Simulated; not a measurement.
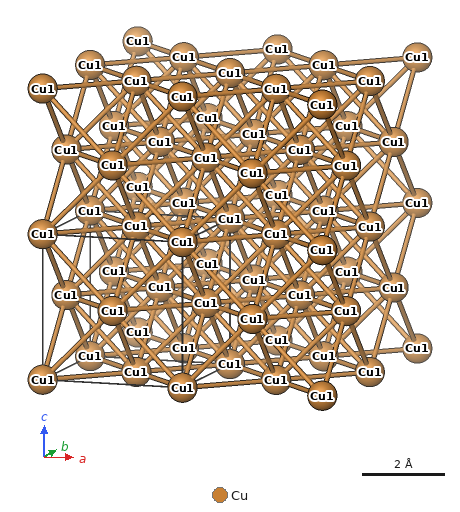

This is crystalline Cu (set up in Fm-3m). Style: ball-and-stick. Shown: the conventional cell (4 times the calculation's cell), repeated 2 × 2 × 2 with one cell outlined, slightly off an axis. Lengths and directions refer to the drawn axes.

Method: DFT PBE, scalar-relativistic, plane waves, PAW. Settings: plane-wave cutoff 420 eV; k-point mesh 20 × 20 × 20; occupations gaussian; smearing width 0.1 eV; no spin polarisation.

Change: The crystal is put under a hydrostatic pressure of 40 GPa. Cell and atoms are relaxed at that pressure.

### What does the calculation give for the changed structure?

It costs 206 meV per atom. Pressure: 0.0 GPa before, 40.0 GPa after. Both are metals. The volume changes by −16.5 %, with a = b = c 3.630 → 3.418 Å (−5.8 %). No atom moves by more than 0.005 Å relative to the cell. Near-neighbour distances before and after: Cu–Cu 2.567 → 2.417 Å. The space group stays Fm-3m (No. 225).

Drawn alike, the variant:

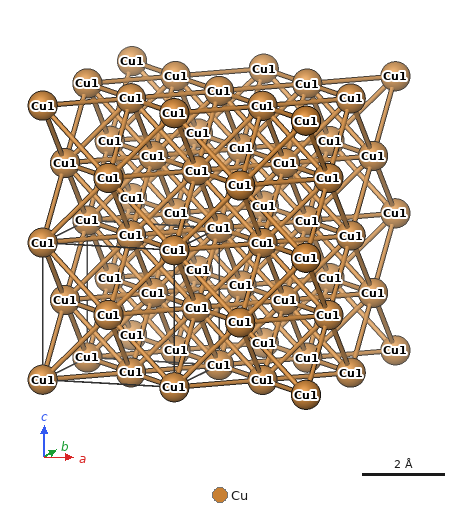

Run times: of two of the runs behind this, the shorter took 9.8 s of wall time and the longer 11 s, on one thread of Arm Neoverse V2 or Intel Xeon 6975P-C (Granite Rapids). Among them: PBE cell relaxation, 11 s. The hosts were shared with other jobs. The program was a development build.
